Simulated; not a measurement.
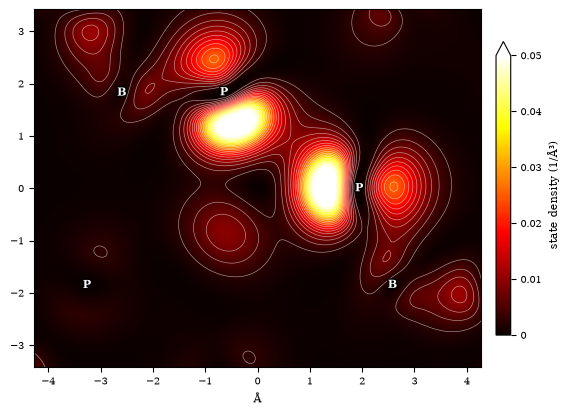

A boron vacancy in BP (48-site supercell, relaxed). Density of the Kohn–Sham states between −0.25 and +0.25 eV from the Fermi level, scaled to one electron: a map on a plane through the defect site (centre) and two of its neighbours; periodic copies of the defect may show near the edges.

Host space group P6_3mc; k mesh 2×2×2, Gaussian smearing of 0.05 eV; spin-polarised. The host cell comes from a database of computed structures, not from a measurement. Periodic copies of the defect are only 7.6 Å apart, so its states may overlap. The defect started at one place with small seeded moments; other sites and spin states weren't tried.

Level of theory: DFT PBE, scalar-relativistic, plane waves, PAW.

In a PAW calculation such maps are meaningful between the atoms, not at the nuclei.

Is this a localised defect state, and where does it sit?

The summed density of these states is partly localised: about 50 % of it stands above the even share that like atoms far from the site hold, and about 50 % lies on the four atoms within 2.0 Å of the site, out of 47. The largest shares are on four P atoms 2.0 Å from the site (50 % together).
Shares are sums over atomic cells sized by the Bader volumes.
Semilocal functionals tend to spread such a state over equivalent atoms; it may sit on fewer of them in truth.
The cell has no gap at its Fermi level, and in so small a cell a shallow state also piles up near the site, so this doesn't show a bound level.
Projected on a minimal set of atomic orbitals, a measure other than the cells, its character is P 3p (70 %), B 2p (20 %) and P 3s (10 %).
The window holds 3.6 one-electron states a cell.
The perfect supercell's gap on this k mesh is 1.0 eV (semilocal functionals narrow gaps, and a coarse mesh can miss the band edges).

Timing: 4 timed runs behind this (inputs of 47 to 48 atoms) needed 4.4 s to 3.1 min of wall time each, on 4 threads of Arm Neoverse V2. Launch command: `dft run input.yaml --threads 4 --pin off --max-ram 10240MiB --backend cpu --events-out ev --progress --plain --runs-dir out`. The machines were shared with other jobs. The program was a development build.
